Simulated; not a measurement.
The coordinates of a crystal:

```
Sn Se
1.0
     3.87177    0.00000    0.00000
    -1.93588    3.35305    0.00000
     0.00000    0.00000    6.98787
Sn Se
1 2
Direct
  0.00000 0.00000 0.00000
  0.33333 0.66667 0.22815
  0.66667 0.33333 0.77185
```

Question: What would you see if this were drawn?

Answer: Composition: SnSe2. It is primitive hexagonal, space group P-3m1 (No. 164). Prototype: cadmium iodide (CdI₂, 1T) type. Content of the cell: 1 Sn, 2 Se (Z = 1). Sn is coordinated by six Se in an octahedral arrangement at 2.75 Å. Se bonds to three Sn in a trigonal pyramidal arrangement at 2.75 Å. The contacts within bonding distance build SnSe2 layers parallel to (001).

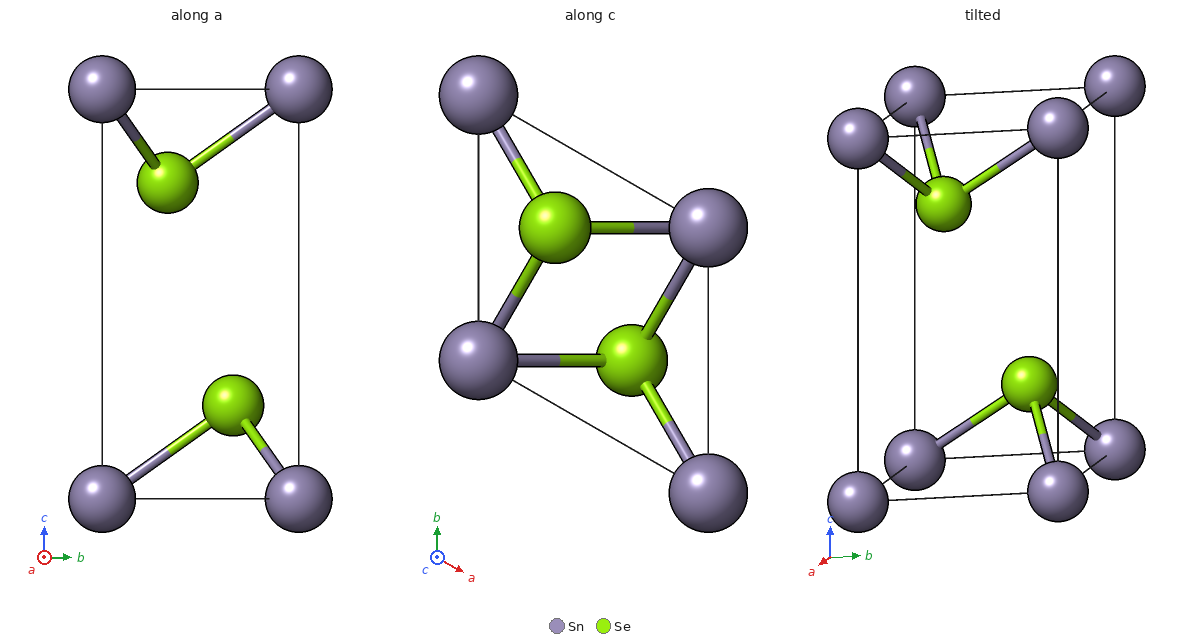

Shown here is a ball-and-stick view of the crystal, taken along the a axis, along the c axis and slightly off an axis. The parallelepiped is the conventional unit cell.

It goes back to a structure as deposited in the Crystallography Open Database. Earlier steps of the study may have refined or changed the cell and positions. It was run through an electronic-structure code as a DFT input.

Time and hardware: the PBE single point behind this (3 atoms in its input) needed 55 s of wall time on one thread of Arm Neoverse V2, with a peak memory of 0.55 GiB. The host was shared, so the time is rough. The program was a development build.
